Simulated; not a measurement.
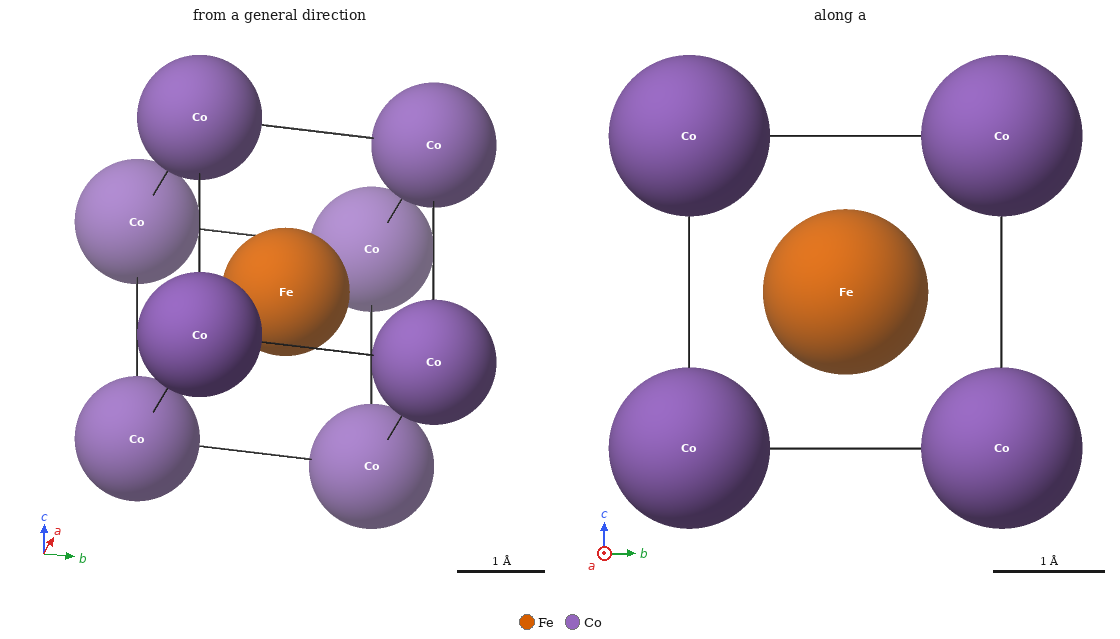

Drawn in the spheres-only manner and seen from a general direction and along the a axis. Atoms at the boundary of the conventional unit cell (the box) are drawn once for each face, edge or corner they touch.

Unit-cell dimensions: a = 2.82 Å, b = 2.82 Å, c = 2.82 Å, α = 90.00°, β = 90.00°, γ = 90.00°.

Find the formula by counting the atoms in the cell.

Answer. FeCo. The cell holds 1 Fe, 1 Co, counting shared atoms by their share.

State the space group and its number.

Answer. Pm-3m (No. 221), with Fe on 1b and Co on 1a.

Which prototype does it follow?

Answer. Caesium chloride (CsCl, B2) type.

Provenance: a structure as deposited in the Crystallography Open Database. The cell was then strained or its atoms displaced on purpose. The program was used for an electronic-structure calculation on it.

At this level of theory the cell isn't at rest (compressed, at 4 GPa), so its distances can differ from those at equilibrium, the more so the softer the solid.

Time and hardware: the r2SCAN single point behind this (2 atoms in its input) took 6 s (wall time) on 4 threads of Arm Neoverse V2, with a peak memory of 0.47 GiB. The host was shared with other jobs. The program was a development build.
